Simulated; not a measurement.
## VO$_{2}$: single-point calculation

- system: VO$_{2}$ (6 atoms in the cell)
- method: DFT, PBEsol, plane waves, PAW, spin-polarised

The structure derives from a Materials Project entry. Figures and captions count atoms from 1; the log counts them from 0 in places.

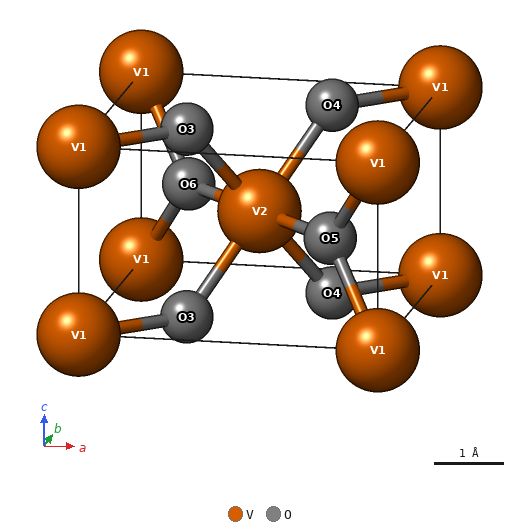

Figure 1. The structure as given in the input (ball-and-stick view of the cell of the calculation, seen slightly off an axis; atoms are numbered from 1 in the order of the input). Near neighbours in the crystal (not all of them lie inside the picture): V has 6 O at 1.89 to 1.90 Å; O has 3 V at 1.89 to 1.90 Å.

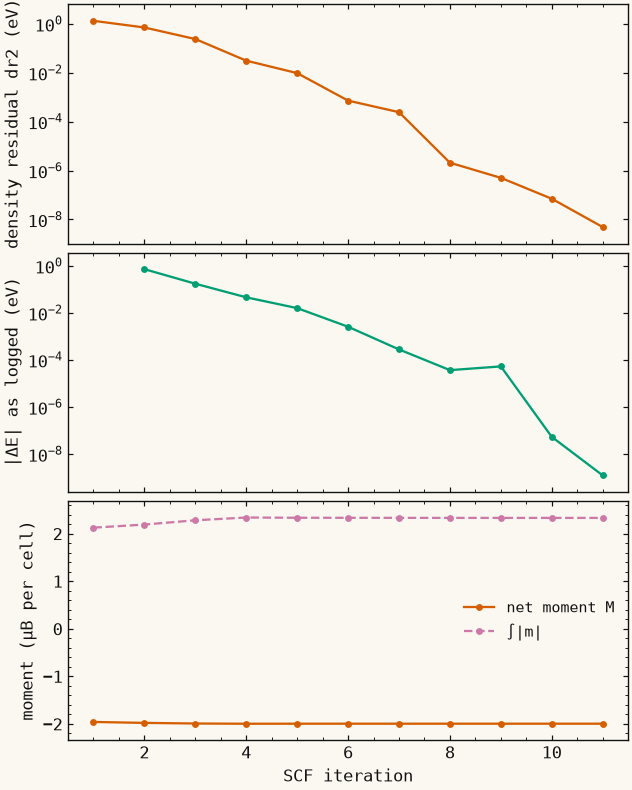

Figure 2. Convergence of the self-consistent field: density residual dr2, size of the energy change and magnetic moment against the SCF iteration. The residual falls at every step. The net moment stays at −2.0 μB per cell.

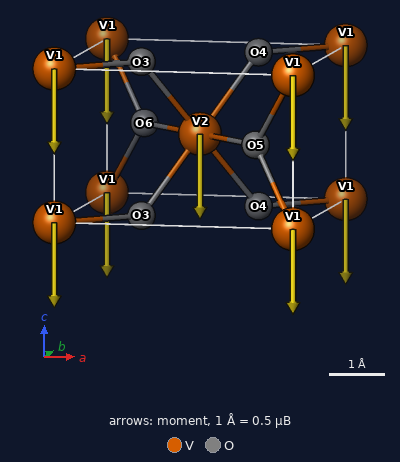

Figure 3. Magnetic moments of the sites as yellow arrows (ball-and-stick view of the cell of the calculation, seen slightly off an axis; atoms are numbered from 1 in the order of the input); small moments hardly show. The run is collinear, so the axis drawn is arbitrary. Site moments: V1, V2 (−0.80 μB). They are counted near the atoms and needn't add up to the moment of the cell.

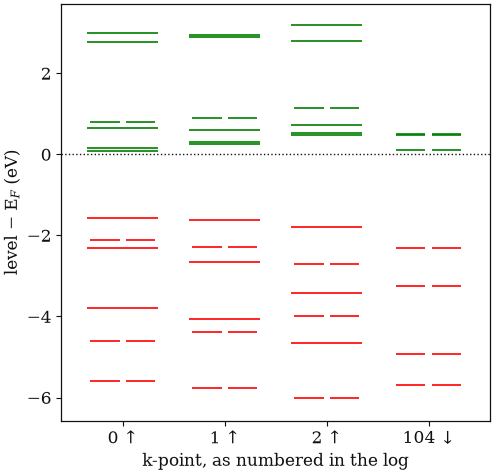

Figure 4. Kohn–Sham levels near the Fermi level (dotted) at the few k-points that the log prints; levels within 0.02 eV of each other stand side by side. The system is metallic on the full mesh.

The input that produced these results follows, with the program's output.

Input
```yaml
crystal:
  lattice:
    - [4.4680848729, 0.0, 0.0]
    - [0.0, 4.4680848729, 0.0]
    - [0.0, 0.0, 2.8348037634]
  atoms:
    - { symbol: V, position: [0.0, 0.0, 0.0], spin: -0.87 }
    - { symbol: V, position: [0.5, 0.5, 0.5], spin: -0.87 }
    - { symbol: O, position: [0.2991429533, 0.2991429533, 0.0] }
    - { symbol: O, position: [0.7008570467, 0.7008570467, 0.0] }
    - { symbol: O, position: [0.7991429533, 0.2008570467, 0.5] }
    - { symbol: O, position: [0.2008570467, 0.7991429533, 0.5] }
basis:
  ecutwfc: 420
kpoints:
  mp_grid: { grid: [8, 8, 12] }
hamiltonian:
  xc: pbesol
scf:
  occupations: { method: gaussian, width: 0.1 }
  lower_state_search: standard
output:
  forces: true
  eigenvalues: true
  stress: true
magnetization:
  spin_polarized: true
```

Run as:
```bash
dft run input.yaml --threads 1 --pin off --max-ram 2560MiB --backend cpu --events-out ev --progress --plain --runs-dir out
```

The program's output
```
Engine: dft, x86_64-unknown-linux-gnu
Pseudopotentials: kind: paw
Pseudopotential: V, paw, valence charge 13, recommended cutoff 420 eV (normal), V.paw
Pseudopotential: O, paw, valence charge 6, recommended cutoff 420 eV (normal), O.paw
Functional definition: PBEsol
  exchange = pbesol_x
  correlation = pbesol_c
Crystal: 6 atoms, lattice volume = 56.593 Å³
Basis set: ecut = 420 eV, 1113 PW (Γ), exchange–correlation on 60×60×40 points (8 copies of the dense FFT grid, shifted against one another)
Bands: 32, of which v1, the nominal top of the filled ones, is band 25 counted from 1 (24 counted from 0)
Symmetry: 16 space group operations
Space group: P42/mnm (ITA 136), of the structure as read, at distance tolerance 3.8e-5 Å
Magnetic group: BNS 136.495 (UNI 1155), of the structure as read, at distance tolerance 3.8e-5 Å
k-points: 105 of 768
Non-local potential: V, projectors of the file, l = 0: 3, l = 1: 2, l = 2: 3, l = 3: 1
Non-local potential: O, projectors of the file, l = 0: 2, l = 1: 2, l = 2: 1
PAW form: soft (Blöchl's): semilocal exchange-correlation on the pseudo side does not see the compensation charge
PAW frozen core: V, regenerated for the run's functional, and the local potential with it (the file was generated under x = pbe(κ = 0.804, μ = 0.2195149727645171), c = pbe(β = 0.06672455060314922))
PAW frozen core: O, regenerated for the run's functional, and the local potential with it (the file was generated under x = pbe(κ = 0.804, μ = 0.2195149727645171), c = pbe(β = 0.06672455060314922))
PAW one-centre angular grid: V, 590 points (default); XC on 64 Gauss nodes
PAW one-centre angular grid: O, 110 points (default); XC on 64 Gauss nodes
Initial density: superposition of atomic densities (chi_scale 0.1, normalization cell, long waves kept (reshape's long-wave potential 0.00 eV rms))
Starting moments: Σ|m| = 1.74 μB on 2 of 6 sites
Initial wavefunctions: pseudopotential atomic-orbital guess
Functional: x = pbesol(κ = 0.804, μ = 0.12345679012345678), c = pbesol(β = 0.046)
iter 1 solved again at ethr=2.65e-3 eV; its pass at ethr=3.10e-3 eV (dr2=1.33e0 eV) is discarded
SCF iter   1: F=—  HF=-8018.860182 eV  |F-HF|=—  |Δ(HF+E_count)|=         —  Δρ=3.33e-2 (↑3.33e-2 ↓2.82e-2)  dr2=1.33e0  dr2_m=1.41e-1  M=-1.958 μB ∫|m|=2.126 μB  β_m=0.30  ethr=2.65e-3  ⟨swp⟩=1.0  Hψ=31661  notcnv=0
Mixer restart at iter 1: flushing history
preconditioner: auto → Kerker (q_TF=auto, 2.673 Å⁻¹)  [metal: Δε(μ)=0.002 eV  Ē_g=10.192 eV  σ=0.100 eV  W_gap=0.01  n_scr=18 (ndim 8)  ℏωp=28.8 eV  f_vac=0.000  D(μ)=3.38/eV (n_scr^D=38)]
spin=Collinear: Kerker preconditioning applied to the charge; magnetization (m = ρ↑ − ρ↓) channel mixes plain (no charge-response kernel on spin).
SCF iter   2: F=—  HF=-8018.142630 eV  |F-HF|=—  |Δ(HF+E_count)|=   7.18e-1  Δρ=2.43e-2 (↑2.19e-2 ↓2.43e-2)  dr2=7.10e-1  dr2_m=8.80e-2  M=-1.978 μB ∫|m|=2.191 μB  β_m=0.55  ethr=2.65e-3  ⟨swp⟩=2.0  Hψ=8075  notcnv=0
SCF iter   3: F=—  HF=-8018.315642 eV  |F-HF|=—  |Δ(HF+E_count)|=   1.73e-1  Δρ=1.04e-2 (↑8.82e-3 ↓1.04e-2)  dr2=2.39e-1  dr2_m=8.13e-3  M=-1.991 μB ∫|m|=2.281 μB  β_m=0.70  ethr=1.42e-3  ⟨swp⟩=2.0  Hψ=10229  notcnv=0  defer=32
SCF iter   4: F=—  HF=-8018.269894 eV  |F-HF|=—  |Δ(HF+E_count)|=   4.57e-2  Δρ=3.67e-3 (↑3.47e-3 ↓3.67e-3)  dr2=3.12e-2  dr2_m=6.02e-4  M=-1.996 μB ∫|m|=2.339 μB  β_m=0.85  ethr=4.77e-4  ⟨swp⟩=2.4  Hψ=11915  notcnv=0  defer=171
SCF iter   5: F=—  HF=-8018.285827 eV  |F-HF|=—  |Δ(HF+E_count)|=   1.59e-2  Δρ=2.66e-3 (↑1.68e-3 ↓2.66e-3)  dr2=9.66e-3  dr2_m=1.71e-4  M=-1.995 μB ∫|m|=2.334 μB  β_m=0.93  ethr=6.25e-5  ⟨swp⟩=2.6  Hψ=12117  notcnv=0  defer=254
SCF iter   6: F=—  HF=-8018.288400 eV  |F-HF|=—  |Δ(HF+E_count)|=   2.57e-3  Δρ=6.50e-4 (↑4.94e-4 ↓6.50e-4)  dr2=7.25e-4  dr2_m=6.06e-6  M=-1.995 μB ∫|m|=2.333 μB  β_m=0.92  ethr=1.93e-5  ⟨swp⟩=2.4  Hψ=12750  notcnv=0  defer=254
SCF iter   7: F=—  HF=-8018.288679 eV  |F-HF|=—  |Δ(HF+E_count)|=   2.79e-4  Δρ=3.48e-4 (↑3.12e-4 ↓3.48e-4)  dr2=2.44e-4  dr2_m=5.99e-7  M=-1.995 μB ∫|m|=2.332 μB  β_m=0.96  ethr=1.45e-6  ⟨swp⟩=2.5  Hψ=10867  notcnv=0  defer=254
SCF iter   8: F=—  HF=-8018.288716 eV  |F-HF|=—  |Δ(HF+E_count)|=   3.68e-5  Δρ=3.44e-5 (↑3.44e-5 ↓3.16e-5)  dr2=2.09e-6  dr2_m=5.72e-8  M=-1.995 μB ∫|m|=2.331 μB  β_m=0.98  ethr=4.88e-7  ⟨swp⟩=2.2  Hψ=9400  notcnv=0  defer=254
SCF iter   9: F=—  HF=-8018.288769 eV  |F-HF|=—  |Δ(HF+E_count)|=   5.30e-5  Δρ=1.87e-5 (↑1.42e-5 ↓1.87e-5)  dr2=5.04e-7  dr2_m=4.40e-9  M=-1.995 μB ∫|m|=2.331 μB  β_m=0.99  ethr=4.18e-9  ⟨swp⟩=2.3  Hψ=11908  notcnv=0  defer=254
SCF iter  10: F=—  HF=-8018.288769 eV  |F-HF|=—  |Δ(HF+E_count)|=   5.37e-8  Δρ=6.69e-6 (↑4.79e-6 ↓6.69e-6)  dr2=7.03e-8  dr2_m=6.49e-10  M=-1.995 μB ∫|m|=2.331 μB  β_m=0.95  ethr=1.01e-9  ⟨swp⟩=2.6  Hψ=12034  notcnv=0  defer=254
SCF iter  11: F=-8018.288769 eV  HF=-8018.288769 eV  |F-HF|=3.80e-9  |Δ(HF+E_count)|=   1.24e-9  Δρ=1.98e-6 (↑1.09e-6 ↓1.98e-6)  dr2=4.90e-9  dr2_m=1.25e-10  M=-1.995 μB ∫|m|=2.331 μB  ethr=1.41e-10  ⟨swp⟩=4.5  Hψ=21888  notcnv=0
SCF 1 converged in 11 iterations: F = -8018.288769 eV  dr2 = 4.90e-9
  greatest PAW one-centre occupation: 1.000 electrons in one spin orbital (limit 2), on the V atom at site 1 (counted from 0), in its partial waves of l = 0
SCF converged after 11 iterations
Magnetization: -1.9951 μB (24.0025 up, 25.9975 down)
Absolute magnetization: 2.3311 μB (∫|ρ↑−ρ↓|, with the PAW one-centre terms)
Spin contamination: 0.0302 ħ² per cell (⟨S²⟩ above its minimum at these occupations)
Per-site moments (μB) at R_I (Å): [(-0.7970289813499395, 0.7797208395746085), (-0.7970289813499394, 0.7797208395746085), (0.03571169308874967, 0.7797208395746086), (0.03571169308874969, 0.7797208395746085), (0.03571169308874957, 0.7797208395746085), (0.035711693088749684, 0.7797208395746085)]
Free energy (F): -8018.288769 eV
Harris-Foulkes:  -8018.288769 eV  (|F-HF|=3.80e-9)
Internal energy: -8018.273938 eV  (E = F + TS)
E sigma→0 (E₀):  -8018.281353 eV
Entropy (-TS):   -0.014832 eV (-2.472 meV/atom)
Fermi energy:    11.712581 eV
--- Per-component energies (eV) ---
  E_band       = -415.649273
  E_kinetic    = 1372.378087
  E_local      = -3466.159495  (includes V_loc(G=0)·N_el)
  E_nonlocal   = 96.744493
  E_hartree    = 1406.578641
  E_xc         = -550.573921
  E_vxc        = -704.064255  (∫ρ·V_xc dr)
  E_paw        = -2776.632356  (= ΣΔE_a)
  E_vpaw       = -527.713511  (= ΣTr[D̂ρ^β])
  E_aug_tail   = 0.010371  (compensation charges beyond the density's cutoff)
  E_ewald      = -4101.060267
  E_core_change = 0.440510  (= ΣΔE_core)
  E_smearing   = -0.014832  (= −TS)
  E_closure    = 0.000000  (closes the sum)
  Σ components = -8018.288769   (vs F -8018.288769, Δ=0.00e0)
--- Forces (eV/Å), atoms counted from 1 ---
  atom   1  V      0.00000000    -0.00000000     0.00000000
  atom   2  V      0.00000000    -0.00000000     0.00000000
  atom   3  O      0.00035272     0.00035272     0.00000000
  atom   4  O     -0.00035272    -0.00035272     0.00000000
  atom   5  O      0.00035272    -0.00035272     0.00000000
  atom   6  O     -0.00035272     0.00035272     0.00000000
  max |Σ_I F_I| component: 4.34e-18 eV/Å
--- Stress (GPa, compression-positive) ---
        7.067283       0.000000       0.000000
        0.000000       7.067283       0.000000
        0.000000       0.000000      -0.001184
  P = ⅓ Tr σ = 4.7111 GPa (47.111 kbar)
--- Band table (eV; the first three rows and the last of 210) ---
  k-point 0 ↑: bands = ["-53.0456", "-53.0324", "-27.0479", "-27.0479", "-26.9666", "-26.9377", "-26.9213", "-26.9213", "-8.6554", "-7.0998", "-6.4896", "-6.4896", "3.7297", "4.3196", "4.5522", "6.1216", "6.1216", "7.1129", "7.1129", "7.9133", "9.4119", "9.6015", "9.6015", "10.1444", "11.8006", "11.8818", "12.3612", "12.5027", "12.5027", "14.4943", "14.7197", "16.4442"]
  k-point 1 ↑: bands = ["-53.0429", "-53.0301", "-27.0425", "-27.0425", "-26.9933", "-26.9656", "-26.9189", "-26.9189", "-8.5772", "-7.0614", "-6.5169", "-6.5169", "3.8360", "4.3958", "4.6406", "5.9527", "5.9527", "7.3317", "7.3317", "7.6616", "9.0633", "9.4372", "9.4372", "10.1007", "11.9754", "12.0150", "12.3195", "12.6021", "12.6021", "14.6100", "14.6661", "16.3403"]
  k-point 2 ↑: bands = ["-53.0353", "-53.0238", "-27.0655", "-27.0415", "-27.0276", "-27.0276", "-26.9122", "-26.9122", "-8.3549", "-6.9623", "-6.5920", "-6.5920", "4.1338", "4.6041", "4.9025", "5.7036", "5.7036", "7.0628", "7.7188", "7.7188", "8.2960", "9.0010", "9.0010", "9.9284", "12.1815", "12.2493", "12.4469", "12.8567", "12.8567", "14.5075", "14.8934", "16.1300"]
  k-point 104 ↓: bands = ["-54.0608", "-54.0608", "-28.3457", "-28.3457", "-28.0064", "-28.0064", "-27.9486", "-27.9486", "-7.0016", "-7.0016", "-6.8057", "-6.8057", "4.6118", "4.6118", "4.7610", "4.7610", "6.0329", "6.0329", "6.7791", "6.7791", "8.4733", "8.4733", "9.3925", "9.3925", "11.8309", "11.8309", "12.1825", "12.1825", "12.2132", "12.2132", "15.4807", "15.4807"]
```

Summary

- outcome: converged
- space group (tolerance 0.01 Å): P4₂/mnm (136)
- electrons treated: 50
- free energy: −8018.2888 eV
- Fermi energy: 11.713 eV
- gap on the k-point mesh: none (metallic)
- net moment of the cell: −2.00 μB
- integrated absolute moment: 2.33 μB
- pressure: 4.71 GPa
- largest force (length of the vector): under 0.001 eV/Å
- hardware: 1 thread of AMD EPYC (Zen 3), 64 GiB of memory available, shared host
- wall time: 40 s
- peak memory: 0.61 GiB

Settings chosen away from the usual ones: scf.lower_state_search set to standard.
